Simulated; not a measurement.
HfS3

```yaml
crystal:
  lattice:
    - [5.13401, 0.00000, 0.00000]
    - [0.00000, 3.59888, 0.00000]
    - [-1.20588, 0.00000, 9.08945]
  atoms:
    - { symbol: Hf, position: [0.28558, 0.75000, 0.65136] }
    - { symbol: Hf, position: [0.71442, 0.25000, 0.34864] }
    - { symbol: S, position: [0.87573, 0.75000, 0.17818] }
    - { symbol: S, position: [0.12427, 0.25000, 0.82182] }
    - { symbol: S, position: [0.23770, 0.25000, 0.44810] }
    - { symbol: S, position: [0.76230, 0.75000, 0.55190] }
    - { symbol: S, position: [0.52716, 0.25000, 0.82195] }
    - { symbol: S, position: [0.47284, 0.75000, 0.17805] }
```

Space group P2₁/m; a cell that goes back to a database of computed crystals (as listed there, or changed since), not necessarily the ambient phase; computed pressure about −4 GPa in this cell.

Computed with DFT LDA, scalar-relativistic, plane waves, PAW.

Q: What can the converged valence pseudo-density and electron localisation function tell about the bonding?

A: S–S (2.07 Å): the density is about 0.94 e/Å³ at the midpoint; the ELF peaks at about 0.75 between the atoms; localised, covalent bonding.
Hf–S (2.72 Å): the density is about 0.32 e/Å³ at the midpoint; the ELF peaks at about 0.90 in the valence shell of S, 0.9 Å from its nucleus, and is about 0.40 at the midpoint.

Q: Metal or insulator at this level of theory?

A: It is gapped, with a Kohn–Sham gap of 0.93 eV at the computed k-points, an upper bound to the gap of this method.

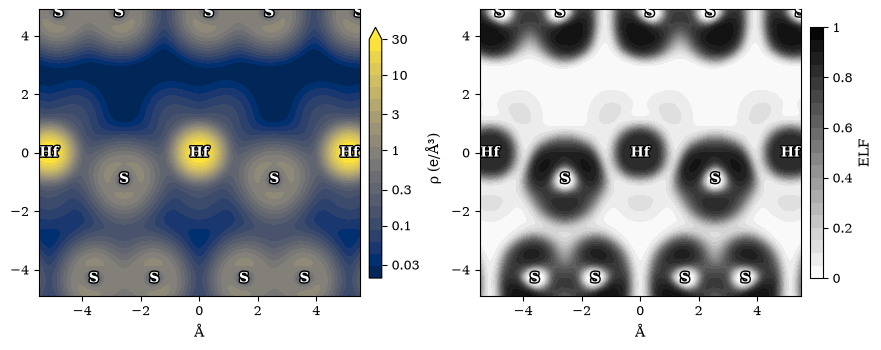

Computed valence pseudo-density and electron localisation function on the (010) plane of the conventional cell, in this order. 

The density is the valence pseudo-density of a PAW calculation; it isn't the true density close to the nuclei.

The LDA single point behind this (8 atoms in its input) took 23 s of wall time on 2 threads of Intel Xeon at 2.7 GHz, with a peak memory of 0.71 GiB. The command was `dft run input.yaml --threads 2 --pin off --max-ram 5120MiB --backend cpu --events-out ev --progress --plain --runs-dir out`. The host was shared, so the time is rough. The program was a development build.
